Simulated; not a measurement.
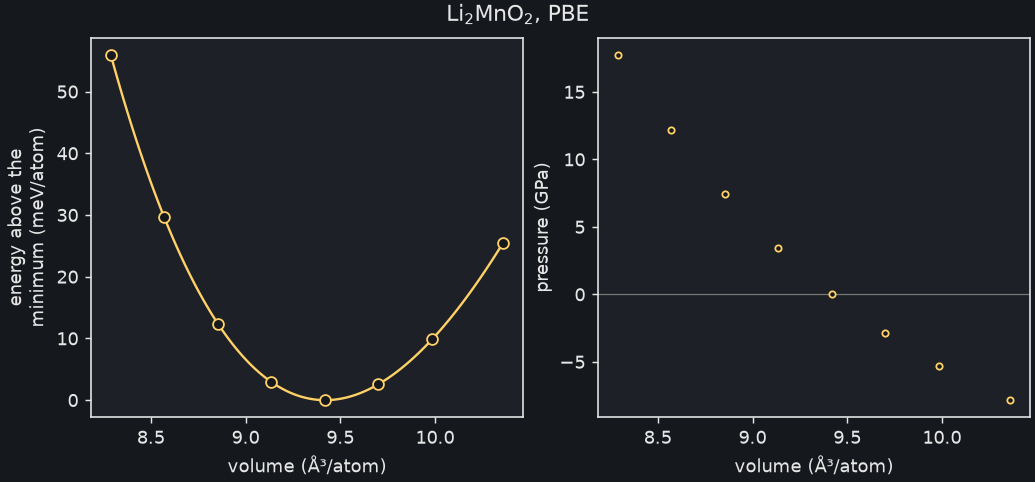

The picture above shows the energy above the minimum and pressure against volume for Li₂MnO₂, space group P-3m1 (No. 164).

Cell as given: a = 3.203 Å, b = 3.203 Å, c = 5.300 Å, α = 90.00°, β = 90.00°, γ = 120.00°; 5 atoms.

Computed with an electronic-structure code: third-order Birch-Murnaghan fit to density functional energies at scaled volumes of the given relaxed cell, shape and atoms relaxed at each volume (as far as symmetry leaves them free); energies count from the fitted minimum; plane waves with PAW datasets, Γ-centred k mesh. Level: PBE, collinear spin. The state reached is ferromagnetic.

- wave cutoff: 420 eV
- k mesh: 12×12×6
- occupations: Gaussian
- smearing width: 0.02 eV

The numbers behind the figure:

```json
{"volume (Å³/atom)": "8.288", "energy above the minimum (meV/atom)": "55.9", "pressure (GPa)": "17.75"}
{"volume (Å³/atom)": "8.571", "energy above the minimum (meV/atom)": "29.6", "pressure (GPa)": "12.19"}
{"volume (Å³/atom)": "8.854", "energy above the minimum (meV/atom)": "12.4", "pressure (GPa)": "7.46"}
{"volume (Å³/atom)": "9.136", "energy above the minimum (meV/atom)": "2.9", "pressure (GPa)": "3.44"}
{"volume (Å³/atom)": "9.419", "energy above the minimum (meV/atom)": "0.0", "pressure (GPa)": "0.00"}
{"volume (Å³/atom)": "9.701", "energy above the minimum (meV/atom)": "2.6", "pressure (GPa)": "-2.90"}
{"volume (Å³/atom)": "9.984", "energy above the minimum (meV/atom)": "9.9", "pressure (GPa)": "-5.32"}
{"volume (Å³/atom)": "10.361", "energy above the minimum (meV/atom)": "25.5", "pressure (GPa)": "-7.84"}
```

Keep in mind: another magnetic order may lie lower.

Wall times with 5 atoms in the input, where recorded: PBE cell relaxation, 2.1 min; PBE fixed-volume relaxation (7 runs), 2 to 3 min each. They ran on one thread of Intel Xeon at 2.5 GHz (Skylake/Cascade Lake). Launch command: `dft run input.yaml --threads 1 --pin off --max-ram 2560MiB --backend cpu --events-out ev --progress --plain --runs-dir out`. Each time covers all that its run computed. The hosts were shared, and the program was a development build.
